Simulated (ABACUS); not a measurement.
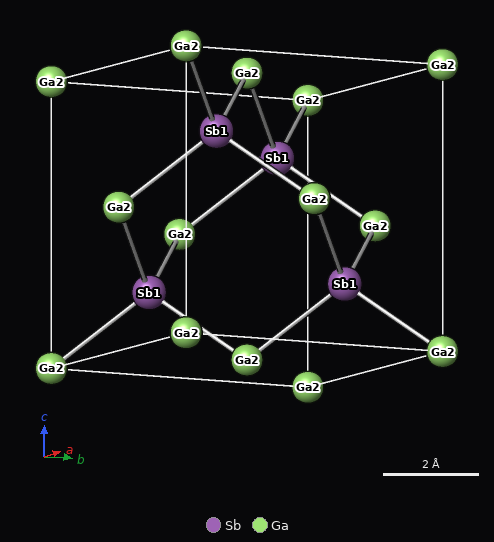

Figure 1. The structure (ball-and-stick view of the cell 4 times as large as that of the calculation, set on its symmetry axes, seen at an oblique angle; atoms are numbered from 1 in the order of the input).

Electronic-structure run, with input and output: GaSb (part 1 of 2)

System: GaSb (F-43m, 2 atoms in the cell).
Method: Kohn-Sham DFT of a periodic cell, PBEsol, SG15 ONCV 1.2 PBE, no spin polarisation (ABACUS 3.10.1).

The structure derives from an entry of the Crystallography Open Database. It belongs to a series of runs on one base structure; here: bands on the converged density.

**Input file**
```
INPUT_PARAMETERS
suffix              GaSb
calculation         nscf
basis_type          lcao
pseudo_dir          ./
orbital_dir         ./
symmetry            -1
dft_functional      pbesol
ecutwfc             100.0
pseudo_rcut         10
nspin               1
nbands              24
ks_solver           genelpa
smearing_method     fd
smearing_sigma      0.00367493
scf_thr             1e-07
scf_nmax            100
mixing_type         broyden
mixing_beta         0.7
init_chg            file
out_band            1
```

**File STRU**
```
ATOMIC_SPECIES
Sb 121.7600 Sb_ONCV_PBE-1.2.upf
Ga 69.7230 Ga_ONCV_PBE-1.2.upf

NUMERICAL_ORBITAL
Sb_confined-atom_8au_2s2p2d.orb
Ga_confined-atom_8au_2s2p2d.orb

LATTICE_CONSTANT
1.8897261246

LATTICE_VECTORS
4.3260792900 0.0000000000 0.0000000000
2.1630396450 3.7464945639 0.0000000000
2.1630396450 1.2488315213 3.5322289491

ATOMIC_POSITIONS
Direct

Sb
0.0
1
0.7500000000 0.7500000000 0.7500000000 1 1 1

Ga
0.0
1
0.0000000000 0.0000000000 0.0000000000 1 1 1
```

**File KPT**
```
K_POINTS
12
Line
0.00000000 0.00000000 0.00000000 10 // G
0.50000000 0.00000000 0.50000000 10 // X
0.50000000 0.25000000 0.75000000 10 // W
0.37500000 0.37500000 0.75000000 10 // K
0.00000000 0.00000000 0.00000000 10 // G
0.50000000 0.50000000 0.50000000 10 // L
0.62500000 0.25000000 0.62500000 10 // U
0.50000000 0.25000000 0.75000000 10 // W
0.50000000 0.50000000 0.50000000 10 // L
0.37500000 0.37500000 0.75000000 1 // K
0.62500000 0.25000000 0.62500000 10 // U
0.50000000 0.00000000 0.50000000 1 // X
```

Command:
```bash
OMP_NUM_THREADS=1 mpirun -np 4 abacus > log
```

**The program's output**
```
ABACUS v3.10.1

               Atomic-orbital Based Ab-initio Computation at UStc

 ------------------------------------------------------------------------------------

 READING GENERAL INFORMATION
                           global_out_dir = OUT.GaSb/
                           global_in_card = INPUT
                               pseudo_dir = ./
                              orbital_dir = ./
                                    DSIZE = 4
                                    GSIZE = 1

 READING UNITCELL INFORMATION
                                    ntype = 2
                  lattice constant (Bohr) = 1.88973
              lattice constant (Angstrom) = 1

 READING ATOM TYPE 1
                               atom label = Sb
                      L=0, number of zeta = 2
                      L=1, number of zeta = 2
                      L=2, number of zeta = 2
             number of atom for this type = 1

 READING ATOM TYPE 2
                               atom label = Ga
                      L=0, number of zeta = 2
                      L=1, number of zeta = 2
                      L=2, number of zeta = 2
             number of atom for this type = 1

                        TOTAL ATOM NUMBER = 2
DIRECT COORDINATES
    atom                   x                   y                   z     mag                  vx                  vy                  vz
taud_Sb1            0.7500000000        0.7500000000        0.7500000000  0.0000        0.0000000000        0.0000000000        0.0000000000
taud_Ga1            0.0000000000        0.0000000000        0.0000000000  0.0000        0.0000000000        0.0000000000        0.0000000000

                          Volume (Bohr^3) = 386.336
                             Volume (A^3) = 57.249

 Lattice vectors: (Cartesian coordinate: in unit of a_0)
             +4.32608                  +0                  +0
             +2.16304            +3.74649                  +0
             +2.16304            +1.24883            +3.53223
 Reciprocal vectors: (Cartesian coordinate: in unit of 2 pi/a_0)
            +0.231156           -0.133458          -0.0943691
                   -0           +0.266916          -0.0943691
                   +0                  -0           +0.283107
 The esolver type has been set to : ksdft_lcao

                PAO radial cut off (Bohr) = 10

 Read in pseudopotential file is Sb_ONCV_PBE-1.2.upf
                     pseudopotential type = NC
          exchange-correlation functional = PBE
                 nonlocal core correction = 0
                        valence electrons = 15
                                     lmax = 2
                           number of zeta = 0
                     number of projectors = 6
                           L of projector = 0
                           L of projector = 0
                           L of projector = 1
                           L of projector = 1
                           L of projector = 2
                           L of projector = 2
 XC functional updated to : pbesol
          exchange-correlation functional = PBESOL
                PAO radial cut off (Bohr) = 10

 Read in pseudopotential file is Ga_ONCV_PBE-1.2.upf
                     pseudopotential type = NC
          exchange-correlation functional = PBE
                 nonlocal core correction = 0
                        valence electrons = 13
                                     lmax = 2
                           number of zeta = 0
                     number of projectors = 6
                           L of projector = 0
                           L of projector = 0
                           L of projector = 1
                           L of projector = 1
                           L of projector = 2
                           L of projector = 2
 XC functional updated to : pbesol
          exchange-correlation functional = PBESOL
     initial pseudo atomic orbital number = 0

 SETUP THE ELECTRONS NUMBER
            electron number of element Sb = 15
      total electron number of element Sb = 15
            electron number of element Ga = 13
      total electron number of element Ga = 13
            AUTOSET number of electrons:  = 28
                           occupied bands = 14
                                   NLOCAL = 36
                                   NBANDS = 24
                                   NBANDS = 24
                                   NLOCAL = 36

%%%%%%%%%%%%%%%%%%%%%%%%%%%%%%%%%%%%%%%%%%%%%%%%%%%%%%%%%%%%%%%%%%%%%%%%%%%%%%%%%%%%%%%%%%%%%%%%%%%%%%%%%%
 Warning: the number of valence electrons in pseudopotential > 5 for Sb: [Kr] 4d10 5s2 5p3
 Warning: the number of valence electrons in pseudopotential > 3 for Ga: [Ar] 3d10 4s2 4p1
 Pseudopotentials with additional electrons can yield (more) accurate outcomes, but may be less efficient.
 If you're confident that your chosen pseudopotential is appropriate, you can safely ignore this warning.
%%%%%%%%%%%%%%%%%%%%%%%%%%%%%%%%%%%%%%%%%%%%%%%%%%%%%%%%%%%%%%%%%%%%%%%%%%%%%%%%%%%%%%%%%%%%%%%%%%%%%%%%%%

 SETUP THE PLANE WAVE BASIS
 energy cutoff for charge/potential (unit:Ry) = 400
            fft grid for charge/potential = [ 54, 54, 54 ]
                        fft grid division = [ 2, 2, 2 ]
        big fft grid for charge/potential = [ 27, 27, 27 ]
                                     nbxx = 5103
                                     nrxx = 40824

 SETUP PLANE WAVES FOR CHARGE/POTENTIAL
                    number of plane waves = 51913
                         number of sticks = 1831

 PARALLEL PW FOR CHARGE/POTENTIAL
     PROC   COLUMNS(POT)             PW
        1            455          12979
        2            459          12978
        3            459          12978
        4            458          12978
 --------------- sum -------------------
        4           1831          51913
                            number of |g| = 450
                                  max |g| = 36.1208
                                  min |g| = 0.0801498

----------- Double Check Mixing Parameters Begin ------------
mixing_type: broyden
mixing_beta: 0.7
mixing_gg0: 1
mixing_gg0_min: 0.1
mixing_ndim: 8
----------- Double Check Mixing Parameters End ------------

 SETUP K-POINTS
                                    nspin = 1
                                   nkstot = 102
K-POINTS DIRECT COORDINATES
 KPOINTS    DIRECT_X    DIRECT_Y    DIRECT_Z  WEIGHT
       1  0.00000000  0.00000000  0.00000000  1.0000
       2  0.05000000  0.00000000  0.05000000  1.0000
       3  0.10000000  0.00000000  0.10000000  1.0000
       4  0.15000000  0.00000000  0.15000000  1.0000
       5  0.20000000  0.00000000  0.20000000  1.0000
       6  0.25000000  0.00000000  0.25000000  1.0000
       7  0.30000000  0.00000000  0.30000000  1.0000
       8  0.35000000  0.00000000  0.35000000  1.0000
       9  0.40000000  0.00000000  0.40000000  1.0000
      10  0.45000000  0.00000000  0.45000000  1.0000
      11  0.50000000  0.00000000  0.50000000  1.0000
      12  0.50000000  0.02500000  0.52500000  1.0000
      13  0.50000000  0.05000000  0.55000000  1.0000
      14  0.50000000  0.07500000  0.57500000  1.0000
      15  0.50000000  0.10000000  0.60000000  1.0000
      16  0.50000000  0.12500000  0.62500000  1.0000
      17  0.50000000  0.15000000  0.65000000  1.0000
      18  0.50000000  0.17500000  0.67500000  1.0000
      19  0.50000000  0.20000000  0.70000000  1.0000
      20  0.50000000  0.22500000  0.72500000  1.0000
      21  0.50000000  0.25000000  0.75000000  1.0000
      22  0.48750000  0.26250000  0.75000000  1.0000
      23  0.47500000  0.27500000  0.75000000  1.0000
      24  0.46250000  0.28750000  0.75000000  1.0000
      25  0.45000000  0.30000000  0.75000000  1.0000
      26  0.43750000  0.31250000  0.75000000  1.0000
      27  0.42500000  0.32500000  0.75000000  1.0000
      28  0.41250000  0.33750000  0.75000000  1.0000
      29  0.40000000  0.35000000  0.75000000  1.0000
      30  0.38750000  0.36250000  0.75000000  1.0000
[... 72 further k points ...]

           k-point number in this process = 102
       minimum distributed K point number = 102

[... K-POINTS CARTESIAN COORDINATES: 102 rows ...]

[... K-POINTS DIRECT COORDINATES: 102 rows ...]

 SETUP PLANE WAVES FOR WAVE FUNCTIONS
     energy cutoff for wavefunc (unit:Ry) = 100
              fft grid for wave functions = [ 54, 54, 54 ]
                    number of plane waves = 7799
                         number of sticks = 511

 PARALLEL PW FOR WAVE FUNCTIONS
     PROC   COLUMNS(POT)             PW
        1            128           1950
        2            128           1951
        3            128           1951
        4            127           1947
 --------------- sum -------------------
        4            511           7799

 SET NONLOCAL PSEUDOPOTENTIAL PROJECTORS
 SET NONLOCAL PSEUDOPOTENTIAL PROJECTORS
 max number of nonlocal projetors among all species is 6

 -------------------------------------------
 NONSELF-CONSISTENT
 -------------------------------------------

 SETUP SEARCHING RADIUS FOR PROGRAM TO SEARCH ADJACENT ATOMS
                  longest orb rcut (Bohr) = 8
   longest nonlocal projector rcut (Bohr) = 3.62
                     search radius (Bohr) = 23.2
              searching radius is (Bohr)) = 23.2
         searching radius unit is (Bohr)) = 1.89
                         PeriodicBoundary = 1
                        Radius(unit:lat0) = 12.3
                                   glayer = [ 5, 5, 5 ]
                             glayer_minus = [ 4, 4, 4 ]

Find the coordinate range of the input atom(unit:lat0).
                                  min_tau = [ -34.6, -20, -14.1 ]
                                  max_tau = [ 41.1, 23.7, 16.8 ]
                                BoxNumber = [ 9, 9, 9 ]
```

The ABACUS run behind this: 2 atoms in its input, one SCF iteration.
